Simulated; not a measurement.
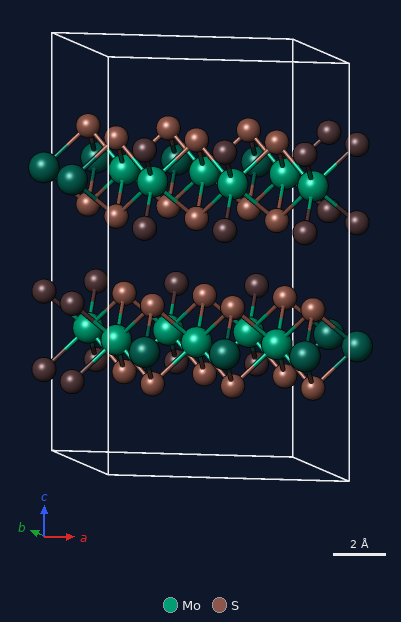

Fig. 1: The structure as given in the input (ball-and-stick view of the 3 × 2 repeat of the cell, with the vacuum cut short, seen slightly off an axis; neighbours outside the cell are drawn fainter). An atom can appear more than once, as a periodic image. Near neighbours in the periodic cell (some may lie outside the picture): Mo has 6 S at 2.40 to 2.41 Å; S has 3 Mo at 2.40 to 2.41 Å.

Run report: MoS$_{2}$, single-point calculation

The run: single-point calculation of MoS$_{2}$ (P-3m1, 6 atoms in the cell). Method and program: DFT r2SCAN, scalar-relativistic, plane waves, PAW, spin-polarised.

The structure derives from a Materials Project entry.

Output:
```
Engine: dft, aarch64-unknown-linux-gnu
Pseudopotentials: kind: paw
Pseudopotential: Mo, paw, valence charge 14, recommended cutoff 500 eV (meta_gga), Mo.paw
Pseudopotential: S, paw, valence charge 6, recommended cutoff 500 eV (meta_gga), S.paw
Functional definition: r2SCAN
  parameter k0 = 0.174
  parameter k1 = 0.065
  parameter a1 = 4.9479
  exchange = r2scan_x(k0 = k0, k1 = k1, a1 = a1)
  correlation = r2scan_c
Crystal: 6 atoms, lattice volume = 190.324 Å³
Basis set: ecut = 500 eV, 4813 PW (Γ), exchange–correlation on 96×96×640 points (64 copies of the dense FFT grid, shifted against one another)
Bands: 33, of which v1, the nominal top of the filled ones, is band 26 counted from 1 (25 counted from 0)
Symmetry: 12 space group operations
Space group: P-3m1 (ITA 164), of the structure as read, at distance tolerance 5.8e-5 Å
Magnetic group: BNS 164.85 (UNI 1315), of the structure as read, at distance tolerance 5.8e-5 Å
k-points: 7 of 36
Non-local potential: Mo, projectors of the file, l = 0: 3, l = 1: 2, l = 2: 2, l = 3: 1
Non-local potential: S, projectors of the file, l = 0: 2, l = 1: 2, l = 2: 2
PAW form: soft (Blöchl's): semilocal exchange-correlation on the pseudo side does not see the compensation charge
PAW frozen core: Mo, regenerated for the run's functional (the file was generated under x = pbe(κ = 0.804, μ = 0.2195149727645171), c = pbe(β = 0.06672455060314922))
PAW frozen core: S, regenerated for the run's functional (the file was generated under x = pbe(κ = 0.804, μ = 0.2195149727645171), c = pbe(β = 0.06672455060314922))
PAW one-centre angular grid: Mo, 590 points (default); XC on 160 Gauss nodes
PAW one-centre angular grid: S, 302 points (default); XC on 160 Gauss nodes
Initial density: superposition of atomic densities (neutral atoms: chi_scale 0, normalization atom)
Starting moments: Σ|m| = 2 μB on 2 of 6 sites
Initial wavefunctions: pseudopotential atomic-orbital guess
Functional: x = r2scan, c = r2scan; τ floored in thin density (d = 2e-4 eV/Å³)
SCF iter   1: F=-13555.749196 eV  HF=-13566.517336 eV  |F-HF|=1.08e1  |Δ(HF+E_count)|=         —  Δρ=5.00e-2 (↑5.00e-2 ↓2.41e-2)  dr2=1.37e1  dr2_τ=2.40e-1  dr2_m=7.03e-1  M=0.000 μB ∫|m|=0.551 μB  β_m=0.30  ethr=3.10e-3  ⟨swp⟩=10.3  Hψ=2613  notcnv=0
preconditioner: auto → none  [insulator: Δε(μ)=0.967 eV  Ē_g=9.218 eV  σ=0.100 eV  W_gap=1.00  n_scr=14 (ndim 8)  ℏωp=16.1 eV  f_vac=0.405  D(μ)=0.00/eV (n_scr^D=0)  ε∞_Penn≈4.1]
SCF iter   2: F=-13559.994347 eV  HF=-13564.911383 eV  |F-HF|=4.92e0  |Δ(HF+E_count)|=    1.61e0  Δρ=2.54e-2 (↑1.46e-2 ↓2.54e-2)  dr2=5.98e0  dr2_τ=2.60e-1  dr2_m=3.21e-1  M=0.001 μB ∫|m|=0.632 μB  β_m=0.30  ethr=3.10e-3  ⟨swp⟩=3.9  Hψ=1252  notcnv=0  defer=28  κ⁻¹=1.0e0(r=1)
SCF iter   3: F=-13564.040447 eV  HF=-13564.145127 eV  |F-HF|=1.05e-1  |Δ(HF+E_count)|=   7.66e-1  Δρ=1.70e-2 (↑1.70e-2 ↓1.12e-2)  dr2=6.18e-1  dr2_τ=3.86e-2  dr2_m=1.88e-1  M=0.000 μB ∫|m|=0.476 μB  β_m=0.30  ethr=3.10e-3  ⟨swp⟩=2.9  Hψ=930  notcnv=0  defer=21  κ⁻¹=1.8e-2(r=2)
SCF iter   4: F=-13564.242739 eV  HF=-13564.195670 eV  |F-HF|=4.71e-2  |Δ(HF+E_count)|=   5.05e-2  Δρ=9.73e-3 (↑8.09e-3 ↓9.73e-3)  dr2=9.47e-2  dr2_τ=9.09e-3  dr2_m=1.01e-1  M=0.000 μB ∫|m|=0.412 μB  β_m=0.30  ethr=1.19e-3  ⟨swp⟩=2.0  Hψ=820  notcnv=0  defer=21  κ⁻¹=7.7e-4(r=3)
SCF iter   5: F=-13564.148701 eV  HF=-13564.247227 eV  |F-HF|=9.85e-2  |Δ(HF+E_count)|=   5.16e-2  Δρ=6.63e-3 (↑6.63e-3 ↓5.86e-3)  dr2=1.55e-1  dr2_τ=1.39e-3  dr2_m=5.70e-2  M=0.000 μB ∫|m|=0.339 μB  β_m=0.30  ethr=1.82e-4  ⟨swp⟩=2.4  Hψ=786  notcnv=0  defer=21  κ⁻¹=6.3e-4(r=4)
SCF iter   6: F=-13564.256123 eV  HF=-13564.258634 eV  |F-HF|=2.51e-3  |Δ(HF+E_count)|=   1.14e-2  Δρ=5.32e-3 (↑5.32e-3 ↓3.50e-3)  dr2=2.54e-2  dr2_τ=6.06e-4  dr2_m=3.24e-2  M=0.000 μB ∫|m|=0.282 μB  β_m=0.30  ethr=1.82e-4  ⟨swp⟩=1.9  Hψ=623  notcnv=0  defer=21  κ⁻¹=1.6e-5(r=5)
SCF iter   7: F=-13564.275938 eV  HF=-13564.264996 eV  |F-HF|=1.09e-2  |Δ(HF+E_count)|=   6.36e-3  Δρ=3.37e-3 (↑3.16e-3 ↓3.37e-3)  dr2=3.03e-4  dr2_τ=4.70e-4  dr2_m=1.85e-2  M=0.000 μB ∫|m|=0.239 μB  β_m=0.30  ethr=4.89e-5  ⟨swp⟩=2.1  Hψ=704  notcnv=0  defer=21
Mixer restart at iter 7: flushing history
spin-set hold released at iteration 7 (site moments contracting): the magnetisation degrees of freedom join the quasi-Newton model from the next iteration; the mixer history was flushed
SCF iter   8: F=-13564.277386 eV  HF=-13564.270769 eV  |F-HF|=6.62e-3  |Δ(HF+E_count)|=   5.77e-3  Δρ=2.52e-3 (↑2.52e-3 ↓2.50e-3)  dr2=2.15e-4  dr2_τ=1.44e-4  dr2_m=1.09e-2  M=0.000 μB ∫|m|=0.198 μB  β_m=0.30  ethr=5.83e-7  ⟨swp⟩=3.5  Hψ=1042  notcnv=0  defer=21  κ⁻¹=1.0e0(r=1)
SCF iter   9: F=-13564.277587 eV  HF=-13564.278912 eV  |F-HF|=1.32e-3  |Δ(HF+E_count)|=   8.14e-3  Δρ=1.10e-3 (↑6.53e-4 ↓1.10e-3)  dr2=2.60e-3  dr2_τ=5.74e-5  dr2_m=1.31e-3  M=0.000 μB ∫|m|=0.104 μB  β_m=0.30  ethr=4.14e-7  ⟨swp⟩=3.5  Hψ=1122  notcnv=0  defer=21  κ⁻¹=1.6e-1(r=2)
SCF iter  10: F=-13564.279500 eV  HF=-13564.279902 eV  |F-HF|=4.02e-4  |Δ(HF+E_count)|=   9.91e-4  Δρ=4.24e-4 (↑4.04e-4 ↓4.24e-4)  dr2=8.51e-4  dr2_τ=4.87e-6  dr2_m=2.78e-4  M=0.000 μB ∫|m|=0.065 μB  β_m=0.30  ethr=4.14e-7  ⟨swp⟩=3.1  Hψ=1009  notcnv=0  defer=21  κ⁻¹=3.9e-2(r=3)
SCF iter  11: F=-13564.280221 eV  HF=-13564.280029 eV  |F-HF|=1.92e-4  |Δ(HF+E_count)|=   1.26e-4  Δρ=3.51e-4 (↑3.51e-4 ↓3.34e-4)  dr2=1.29e-4  dr2_τ=3.69e-6  dr2_m=1.96e-4  M=0.000 μB ∫|m|=0.054 μB  β_m=0.30  ethr=4.14e-7  ⟨swp⟩=2.3  Hψ=761  notcnv=0  defer=21  κ⁻¹=8.2e-3(r=4)
SCF iter  12: F=-13564.280429 eV  HF=-13564.280253 eV  |F-HF|=1.76e-4  |Δ(HF+E_count)|=   2.25e-4  Δρ=2.71e-4 (↑2.35e-4 ↓2.71e-4)  dr2=7.50e-6  dr2_τ=1.38e-6  dr2_m=1.11e-4  M=0.000 μB ∫|m|=0.041 μB  β_m=0.30  ethr=2.48e-7  ⟨swp⟩=2.3  Hψ=773  notcnv=0  defer=21  κ⁻¹=1.7e-3(r=5)
SCF iter  13: F=-13564.280619 eV  HF=-13564.280609 eV  |F-HF|=1.02e-5  |Δ(HF+E_count)|=   3.56e-4  Δρ=6.95e-5 (↑6.95e-5 ↓5.07e-5)  dr2=2.97e-6  dr2_τ=1.29e-7  dr2_m=5.57e-6  M=0.000 μB ∫|m|=0.010 μB  β_m=0.30  ethr=1.44e-8  ⟨swp⟩=4.1  Hψ=1332  notcnv=0  defer=21  κ⁻¹=9.1e-5(r=6)
SCF iter  14: F=-13564.280628 eV  HF=-13564.280626 eV  |F-HF|=1.83e-6  |Δ(HF+E_count)|=   1.68e-5  Δρ=2.65e-5 (↑2.65e-5 ↓1.77e-5)  dr2=5.23e-7  dr2_τ=1.48e-8  dr2_m=7.33e-7  M=0.000 μB ∫|m|=0.003 μB  β_m=0.30  ethr=5.72e-9  ⟨swp⟩=3.6  Hψ=1038  notcnv=0  defer=21  κ⁻¹=2.3e-5(r=7)
SCF iter  15: F=-13564.280629 eV  HF=-13564.280628 eV  |F-HF|=4.53e-7  |Δ(HF+E_count)|=   2.52e-6  Δρ=1.01e-5 (↑1.01e-5 ↓8.92e-6)  dr2=3.15e-8  dr2_τ=2.86e-9  dr2_m=1.53e-7  M=0.000 μB ∫|m|=0.001 μB  β_m=0.30  ethr=1.92e-10  ⟨swp⟩=11.4  Hψ=2717  notcnv=0  κ⁻¹=9.8e-6(r=8)
iter 16 did not close the SCF: its close was put off for a magnetic moment that had not settled (scf_convergence_deferred on its scf_iter line)
SCF iter  16: F=-13564.280629 eV  HF=-13564.280629 eV  |F-HF|=1.15e-7  |Δ(HF+E_count)|=   4.98e-7  Δρ=4.81e-6 (↑4.70e-6 ↓4.81e-6)  dr2=5.82e-9  dr2_τ=2.95e-10  dr2_m=3.80e-8  M=0.000 μB ∫|m|=0.000 μB  β_m=0.30  ethr=6.06e-11  ⟨swp⟩=5.0  Hψ=1724  notcnv=0  κ⁻¹=8.6e-7(r=8)
iter 17 did not close the SCF: its close was put off for a magnetic moment that had not settled (scf_convergence_deferred on its scf_iter line)
SCF iter  17: F=-13564.280629 eV  HF=-13564.280629 eV  |F-HF|=8.96e-9  |Δ(HF+E_count)|=   1.50e-7  Δρ=1.48e-6 (↑1.20e-6 ↓1.48e-6)  dr2=6.00e-10  dr2_τ=4.51e-11  dr2_m=3.00e-9  M=0.000 μB ∫|m|=0.000 μB  β_m=0.30  ethr=1.12e-11  ⟨swp⟩=1.9  Hψ=1671  notcnv=0  κ⁻¹=5.7e-7(r=8)
iter 18 did not close the SCF: its close was put off for a magnetic moment that had not settled (scf_convergence_deferred on its scf_iter line)
SCF iter  18: F=-13564.280629 eV  HF=-13564.280629 eV  |F-HF|=2.37e-9  |Δ(HF+E_count)|=   1.03e-8  Δρ=7.94e-7 (↑6.59e-7 ↓7.94e-7)  dr2=2.05e-10  dr2_τ=1.76e-11  dr2_m=8.75e-10  M=0.000 μB ∫|m|=0.000 μB  β_m=0.30  ethr=1.15e-12  ⟨swp⟩=1.1  Hψ=1556  notcnv=0  κ⁻¹=1.2e-7(r=8)
iter 19 did not close the SCF: its close was put off for a magnetic moment that had not settled (scf_convergence_deferred on its scf_iter line)
SCF iter  19: F=-13564.280629 eV  HF=-13564.280629 eV  |F-HF|=2.35e-10  |Δ(HF+E_count)|=   3.27e-9  Δρ=2.53e-7 (↑2.53e-7 ↓2.07e-7)  dr2=1.47e-11  dr2_τ=1.34e-12  dr2_m=8.79e-11  M=0.000 μB ∫|m|=0.000 μB  β_m=0.30  ethr=1.00e-12  ⟨swp⟩=1.0  Hψ=1443  notcnv=0  κ⁻¹=7.2e-8(r=8)
SCF iter  20: F=-13564.280629 eV  HF=-13564.280629 eV  |F-HF|=2.91e-11  |Δ(HF+E_count)|=  2.82e-10  Δρ=1.30e-7 (↑1.30e-7 ↓9.36e-8)  dr2=7.03e-12  dr2_τ=2.75e-13  dr2_m=2.01e-11  M=0.000 μB ∫|m|=0.000 μB  ethr=1.00e-12  ⟨swp⟩=1.0  Hψ=1145  notcnv=0
WARN: the starting moments were not kept: the SCF closed with an absolute magnetisation of 1.1e-5 μB, where they sum to 2 μB in size (2 sites). That is at most 0.1 of that sum. Measured as dr2_m measures the in/out step, that magnetisation stands 8.8e-12 eV from none, at or under the dr2_threshold of 1.0e-7 eV: it is no larger than a step whose dr2_m would equal this threshold. The system may hold no moment; this SCF shows only that its start led to no more than that. To try another start: raise the starting moments (crystal.atoms[].spin, magnetization.per_species, magnetization.initial_magnetization, or on a non-collinear deck that types none of these the spinor_matrix: blocks that start its atoms; where the total moment is fixed, keep their sum and leave initial_magnetization as it is; typed ones take the place of any that the run laid by itself, positive ones on a crystal's lanthanoids without a Hubbard term where scf.initial_density.shell_occupations: [] is typed) or, if the notice of its spin-set hold's release reads "site moments contracting" or "site moments show no strong build", lengthen the hold (scf.mixing.spin_hold: { on: { confirm: 4 } }). Each may lead to a state that holds a moment. A second SCF, from the converged charge density, with the starting moments and any scf.initial_density.shell_occupations laid on it anew, would have followed, and was not run: the deck does not ask for one (magnetization.retry_lost_moments is false, the default). To let it run, set magnetization.retry_lost_moments: true and run the deck again, where that key's refused combinations let it; where memory then withholds it, that run's warning says so.
SCF 1 converged in 20 iterations: F = -13564.280629 eV  dr2 = 7.03e-12
  greatest PAW one-centre occupation: 0.996 electrons in one spin orbital (limit 2), on the Mo atom at site 1 (counted from 0), in its partial waves of l = 0
```

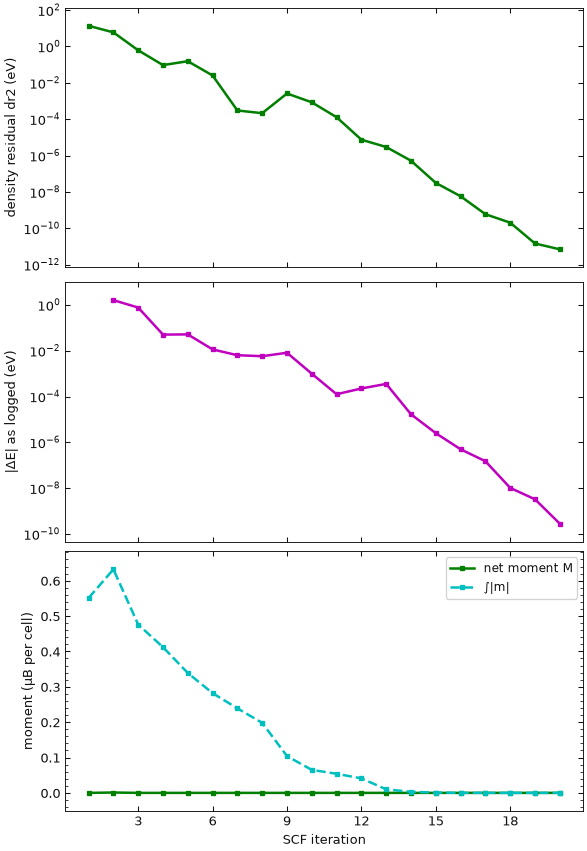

Fig. 2: Convergence of the self-consistent field: density residual dr2, size of the energy change and magnetic moment against the SCF iteration. The residual comes down, with one marked jump up, by a factor of about 10, at step 9. The net moment stays at 0.0 μB per cell, and ∫|m| falls to zero.

```
this state was not tested for a lower state beside it, because the mixer in use, unlike msr1, does not test its closes by its own steps (another_mixer; see scf.mixing.algorithm and scf.lower_state_search)
SCF converged after 20 iterations
Magnetization: 0.0000 μB (26.0000 up, 26.0000 down)
Absolute magnetization: 0.0000 μB (∫|ρ↑−ρ↓|, with the PAW one-centre terms)
Spin contamination: 0.0000 ħ² per cell (⟨S²⟩ above its minimum at these occupations)
Per-site moments (μB) at R_I (Å): [(2.825939905709336e-7, 0.9920217059193931), (2.8259399053218165e-7, 0.992021705919393), (2.297988430748034e-7, 0.9920217059193931), (3.314682760924559e-7, 0.992332526424211), (3.3146827606920993e-7, 0.992332526424211), (2.2979884312259006e-7, 0.992021705919393)]
Free energy (F): -13564.280629 eV
Harris-Foulkes:  -13564.280629 eV  (|F-HF|=2.91e-11)
Internal energy: -13564.280629 eV  (E = F + TS)
E sigma→0 (E₀):  -13564.280629 eV
Fermi energy:    4.044333 eV
--- Per-component energies (eV) ---
  E_band       = -720.074117
  E_kinetic    = 1308.556158
  E_local      = -24637.735167  (includes V_loc(G=0)·N_el)
  E_nonlocal   = 396.796520
  E_hartree    = 11680.175119
  E_xc         = -724.735356
  E_vxc        = -891.576858  (∫ρ·V_xc dr)
  E_paw        = -8871.623060  (= ΣΔE_a)
  E_vpaw       = -308.229789  (= ΣTr[D̂ρ^β])
  E_aug_tail   = 0.000017  (compensation charges beyond the density's cutoff)
  E_vtau       = 51.764716  (kinetic-family band-sum trace: ∫τ·v_τ [+ j·A + Jᵃ·Aᵃ] dr)
  E_ewald      = 7285.166613
  E_core_change = -0.881474  (= ΣΔE_core)
  E_smearing   = -0.000000  (= −TS)
  E_closure    = 0.000000  (closes the sum)
  Σ components = -13564.280629   (vs F -13564.280629, Δ=0.00e0)
--- Forces (eV/Å), atoms counted from 1 ---
  atom   1  Mo     0.00000000     0.00000000    -0.00551715
  atom   2  Mo     0.00000000    -0.00000000     0.00551715
  atom   3  S      0.00000000     0.00000000     0.03899700
  atom   4  S      0.00000000    -0.00000000     0.02727566
  atom   5  S      0.00000000     0.00000000    -0.02727566
  atom   6  S      0.00000000    -0.00000000    -0.03899700
  max |Σ_I F_I| component: 1.85e-17 eV/Å
--- Stress (GPa, compression-positive) ---
        0.021953      -0.000000       0.000000
       -0.000000       0.021953       0.000000
        0.000000       0.000000       0.206717
  P = ⅓ Tr σ = 0.0835 GPa (0.835 kbar)
--- Band table (eV; the first three rows and the last of 14) ---
  k-point 0 ↑: bands = ["-59.8441", "-59.8441", "-33.2412", "-33.2412", "-33.0316", "-33.0316", "-33.0316", "-33.0316", "-11.8467", "-11.7748", "-10.4570", "-10.3349", "-3.0614", "-2.7086", "0.1661", "0.1661", "0.1695", "0.1695", "0.7319", "1.3166", "1.3166", "1.3281", "1.3281", "1.5501", "2.8916", "3.3859", "5.9212", "5.9212", "5.9294", "5.9294", "6.1692", "6.1692", "6.2136"]
  k-point 1 ↑: bands = ["-59.8339", "-59.8339", "-33.2207", "-33.2207", "-33.1327", "-33.1327", "-33.0545", "-33.0545", "-11.4361", "-11.3666", "-10.2901", "-10.1831", "-2.6390", "-2.3006", "-0.5969", "-0.5762", "-0.2489", "0.0416", "0.5807", "0.5897", "0.7501", "0.7656", "1.6663", "2.0253", "2.6641", "2.8591", "5.4073", "5.6215", "5.7539", "5.7627", "5.8146", "5.9103", "6.5286"]
  k-point 2 ↑: bands = ["-59.8134", "-59.8134", "-33.3304", "-33.3304", "-33.1795", "-33.1794", "-33.1001", "-33.1001", "-10.4838", "-10.4288", "-9.9094", "-9.8437", "-2.5721", "-2.4453", "-1.4857", "-1.3423", "-1.1612", "-0.9700", "-0.0767", "-0.0575", "1.1876", "1.3948", "1.4363", "1.4663", "1.9710", "2.0510", "5.3186", "5.3626", "5.3728", "5.6504", "6.5519", "6.8611", "7.2825"]
  k-point 6 ↓: bands = ["-59.7980", "-59.7980", "-33.3305", "-33.3305", "-33.2830", "-33.2830", "-33.1484", "-33.1484", "-9.6046", "-9.6046", "-9.5131", "-9.5131", "-2.6876", "-2.6426", "-1.8196", "-1.8196", "-1.2834", "-1.2093", "-0.7656", "-0.7656", "-0.0206", "-0.0206", "0.7432", "0.7432", "2.9286", "2.9753", "4.7131", "4.7131", "6.1110", "6.4704", "6.7443", "6.7443", "8.1604"]
--- Löwdin populations: 6 sites ---
  site symbol       q [e]    m [muB]
     0     Mo     13.6308    -0.0000
     1     Mo     13.6308    -0.0000
     2      S      6.0814     0.0000
     3      S      6.0834     0.0000
     4      S      6.0834     0.0000
     5      S      6.0814     0.0000
  spilling = 0.007864 (of n_electrons = 52.000000)
```

File populations.tsv:
```
# site	symbol	l	j	q_up	q_dn
# orbitals = lowdin
# n_electrons = 52.000000
# spilling = 0.007864
0	Mo	0_4S	-	0.983819	0.983819
0	Mo	0_5S	-	0.256577	0.256577
0	Mo	1_4P	-	2.996938	2.996938
0	Mo	2_4D	-	2.578054	2.578054
1	Mo	0_4S	-	0.983819	0.983819
1	Mo	0_5S	-	0.256577	0.256577
1	Mo	1_4P	-	2.996938	2.996938
1	Mo	2_4D	-	2.578054	2.578054
2	S	0_3S	-	0.881486	0.881486
2	S	1_3P	-	2.159214	2.159213
3	S	0_3S	-	0.882171	0.882171
3	S	1_3P	-	2.159512	2.159512
4	S	0_3S	-	0.882171	0.882171
4	S	1_3P	-	2.159512	2.159512
5	S	0_3S	-	0.881486	0.881486
5	S	1_3P	-	2.159214	2.159213
```

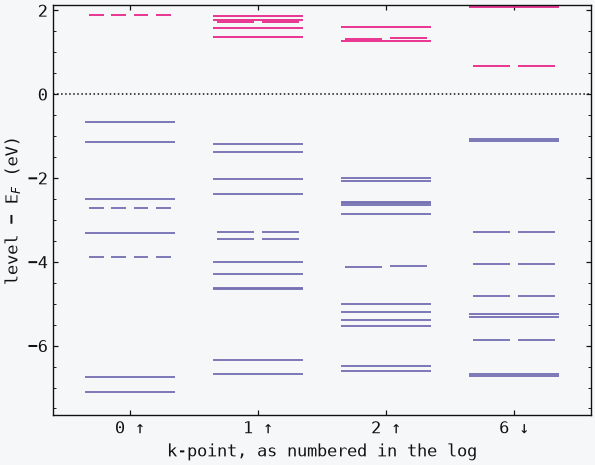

Fig. 3: Kohn–Sham levels near the Fermi level (dotted) at the few k-points that the log prints; levels within 0.02 eV of each other stand side by side. Among these points the highest filled and lowest empty levels are 1.33 eV apart, which is the gap on the mesh.

The run was set up as follows.

Input file:
```yaml
crystal:
  lattice:
    - [3.184541456, 0.0, 0.0]
    - [-1.592270728, 2.7578938003, 0.0]
    - [0.0, 0.0, 21.67053472]
  atoms:
    - { symbol: Mo, position: [0.66666667, 0.33333333, 0.14883977], spin: 1.0 }
    - { symbol: Mo, position: [0.33333333, 0.66666667, 0.85116023], spin: 1.0 }
    - { symbol: S, position: [0.33333333, 0.66666667, 0.22037461] }
    - { symbol: S, position: [0.66666667, 0.33333333, 0.922749] }
    - { symbol: S, position: [0.33333333, 0.66666667, 0.077251] }
    - { symbol: S, position: [0.66666667, 0.33333333, 0.77962539] }
basis:
  ecutwfc: 500
kpoints:
  mp_grid: { grid: [6, 6, 1] }
hamiltonian:
  xc: r2scan
scf:
  occupations: { method: gaussian, width: 0.1 }
  lower_state_search: "off"
output:
  forces: true
  stress: true
  eigenvalues: true
  populations: true
magnetization:
  spin_polarized: true
```

Launch command:
```bash
dft run input.yaml --threads 1 --pin off --max-ram 2560MiB --backend cpu --events-out ev --progress --plain --runs-dir out
```

Summary:

```json
{"quantity": "outcome", "value": "converged"}
{"quantity": "space group (tolerance 0.01 Å)", "value": "P-3m1 (164)"}
{"quantity": "electrons treated", "value": "52"}
{"quantity": "free energy", "value": "−13564.2806 eV"}
{"quantity": "Fermi energy", "value": "4.044 eV"}
{"quantity": "gap on the k-point mesh", "value": "1.33 eV"}
{"quantity": "net moment of the cell", "value": "0.00 μB"}
{"quantity": "integrated absolute moment", "value": "0.00 μB"}
{"quantity": "pressure", "value": "0.08 GPa"}
{"quantity": "largest force (length of the vector)", "value": "0.039 eV/Å"}
{"quantity": "hardware", "value": "1 thread of Arm Neoverse V1, 24 GiB of memory available, shared host"}
{"quantity": "wall time", "value": "58 s"}
{"quantity": "peak memory", "value": "0.85 GiB"}
```

Notes:

The electronic state found may not be the lowest one. The program warns: starting moments were lost or changed; no lower state was ruled out.
